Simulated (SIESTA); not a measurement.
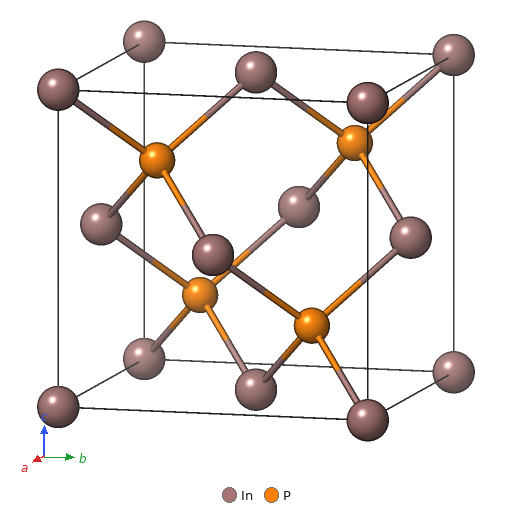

System: InP, space group F-43m (No. 216). The picture shows the conventional cell.

Starting cell:
```cif
data_structure
_symmetry_space_group_name_H-M 'P 1'
_symmetry_Int_Tables_number 1
_cell_length_a 4.1444
_cell_length_b 4.1444
_cell_length_c 4.1444
_cell_angle_alpha 60.000
_cell_angle_beta 60.000
_cell_angle_gamma 60.000
_cell_volume 50.33
loop_
_atom_site_label
_atom_site_type_symbol
_atom_site_fract_x
_atom_site_fract_y
_atom_site_fract_z
_atom_site_occupancy
In1 In 0.00000 0.00000 0.00000 1
P1 P 0.75000 0.75000 0.75000 1
```

Computed with SIESTA 5.4.2: DFT in numerical atomic orbitals with pseudopotentials, no spin polarisation; energies at scaled volumes of the given cell, shape and fractions fixed, counted from the fit's minimum, third-order Birch-Murnaghan fit. Level: PBE.

```tsv
setting	value
k mesh	8×8×8
occupations	Fermi–Dirac
smearing width	0.05 eV
potentials	PseudoDojo 0.4 standard, converted to PSML, two zetas on semicore shells
program settings	basis TZDP, mesh cutoff 500 Ry
```

Predict the energy and pressure against volume. The volume takes the values 23.66, 24.16, 24.66, 25.17, 25.67, 26.17, 26.68 Å³/atom.

A third-order Birch–Murnaghan fit gives V0 = 26.53 Å³/atom, B0 = 61.8 GPa and B′ = 4.9. The energy falls from 75.39 meV/atom at volume 23.66 Å³/atom to 0.14 meV/atom at 26.68 Å³/atom. The pressure falls from 9.37 GPa at volume 23.66 Å³/atom to −0.30 GPa at 26.68 Å³/atom, and changes sign near 26.55 Å³/atom.

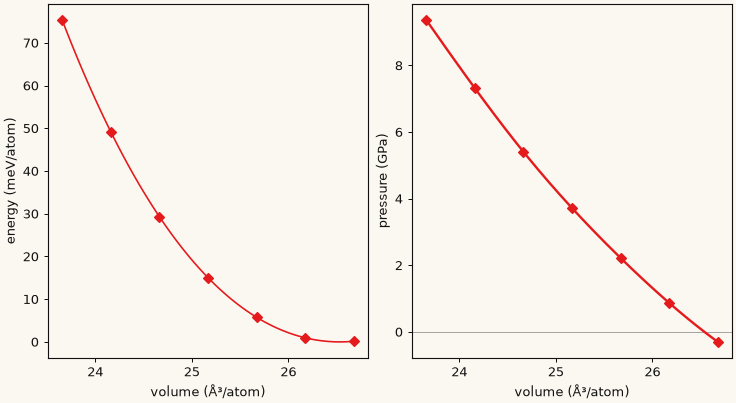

Note: mulliken charges mean little with such far-reaching orbitals.

Run time: the PBE equation of state behind this (2 atoms in its input) took 7.2 min (wall time) on one thread of Intel Xeon 6975P-C (Granite Rapids). The host was shared with other jobs.
